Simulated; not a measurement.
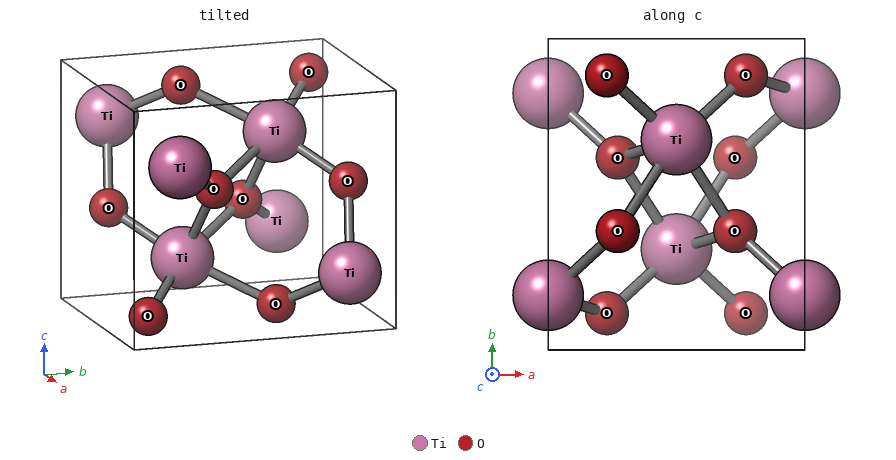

Ball-and-stick drawing of the structure, looking slightly off an axis and along the c axis. The wireframe shows the conventional unit cell.

TiO2, space group Pbcn (No. 60), a = 4.546 Å, b = 5.513 Å, c = 4.894 Å, α = 90.00°, β = 90.00°, γ = 90.00°. The model was built from a structure listed in the Materials Project. Earlier steps of the study, as a rule a relaxation of our own, may have changed the cell and positions, so they can lie some per cent off the listed ones. It was run through an electronic-structure code as a DFT input.

This one geometry was computed with an electronic-structure code (DFT, plane waves, PAW) at four levels of theory: HSE06, PBE0, r2SCAN and PBE. It was relaxed beforehand with r2SCAN.

Which level gives the highest pressure at this volume, and what does that say about its equilibrium volume?

Highest: PBE (5.3 GPa), which points to the largest equilibrium volume. Lowest, with the smallest volume: HSE06 (-2.9 GPa) and PBE0 (-3.0 GPa). Levels within 0.5 GPa of each other can't be told apart.

How does the band gap change with the level of theory?

PBE: a gap of 2.67 eV, indirect; r2SCAN: a gap of 3.05 eV, indirect; HSE06: a gap of 4.20 eV, indirect; PBE0: a gap of 4.95 eV, indirect.

Collect the results in a table.

| level | cutoff (eV) | k-mesh of the run's cell | gap (eV) | pressure (GPa) |
| --- | --- | --- | --- | --- |
| HSE06 | 420 | 4×4×4 | 4.20 | -2.9 |
| PBE0 | 420 | 4×4×4 | 4.95 | -3.0 |
| r2SCAN | 500 | 6×6×6 | 3.05 | 0.0 |
| PBE | 420 | 6×6×6 | 2.67 | 5.3 |

Gaps are taken on the k-mesh, the band path or extra points of each run.

Wall times with 12 atoms in the input: r2SCAN single point, 9.9 s; PBE band structure, 12 s; PBE0 single point, 68 s; HSE06 single point, 96 s. They ran on one NVIDIA H100 GPU, with 2 threads of AMD EPYC 7R13 (Zen 3). The times give a sense of scale, and aren't a controlled comparison. The hosts were shared with other jobs. The program was a development build.
